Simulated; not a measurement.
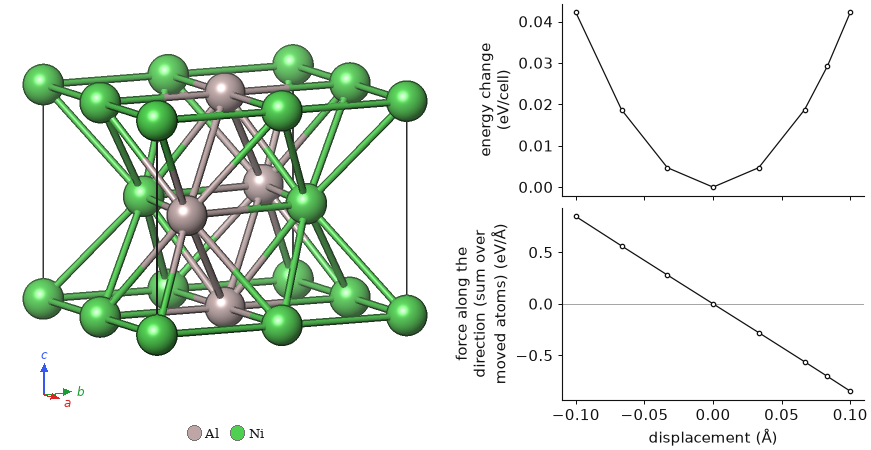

The plot gives the computed energy change and force along the direction (sum over moved atoms) against displacement for Al₃Ni₅, space group Cmmm (No. 65). The cell is drawn beside the plot.

Structure:
```yaml
crystal:
  lattice:
    - [3.29333, -3.69194, 0.00000]
    - [3.29333, 3.69194, 0.00000]
    - [0.00000, 0.00000, 3.72035]
  atoms:
    - { symbol: Al, position: [0.50000, 0.50000, 0.00000] }
    - { symbol: Al, position: [0.77969, 0.22031, 0.50000] }
    - { symbol: Al, position: [0.22031, 0.77969, 0.50000] }
    - { symbol: Ni, position: [0.00000, 0.00000, 0.00000] }
    - { symbol: Ni, position: [0.00000, 0.50000, 0.00000] }
    - { symbol: Ni, position: [0.50000, 0.00000, 0.00000] }
    - { symbol: Ni, position: [0.27624, 0.27624, 0.50000] }
    - { symbol: Ni, position: [0.72376, 0.72376, 0.50000] }
```

Method: one atom of a crystal moved along a line, all else fixed, by plane-wave density functional theory with PAW datasets, free energies less that of the undisturbed cell; scalar-relativistic. Level: PBEsol, no spin polarisation.

```
       setting                              value
   wave cutoff                             420 eV
        k mesh                             8×8×10
   occupations                           Gaussian
smearing width                            0.15 eV
       k shift             (0, 0, 0) (mesh steps)
         start                            relaxed
    moved atom                                  1
     direction  (0, 1, 0) (Cartesian unit vector)
```

The points at displacement −0.0667, 0.0333 and 0.1 follow from computed ones by symmetry.

### Does the undistorted structure sit at the bottom of the curve?

Yes: the energy rises on both sides of the starting structure, which is therefore a minimum along this path.

### Read off the course of the force along the direction (sum over moved atoms).

It falls from 0.85 eV/Å at displacement −0.1000 Å to −0.85 eV/Å at 0.1000 Å, and changes sign near 0.000 Å.

Keep in mind: no spin polarisation, a magnetic state may lie lower.

Cost: 5 of the runs behind this (PBEsol single point; inputs of 8 atoms) needed 56 to 66 s of wall time each (median 63 s), on 2 threads of Intel Xeon at 2.5 GHz (Skylake/Cascade Lake). Launch command: `dft run input.yaml --threads 2 --pin off --max-ram 5120MiB --backend cpu --events-out ev --progress --plain --runs-dir out`. The hosts were shared with other jobs. The program was a development build.
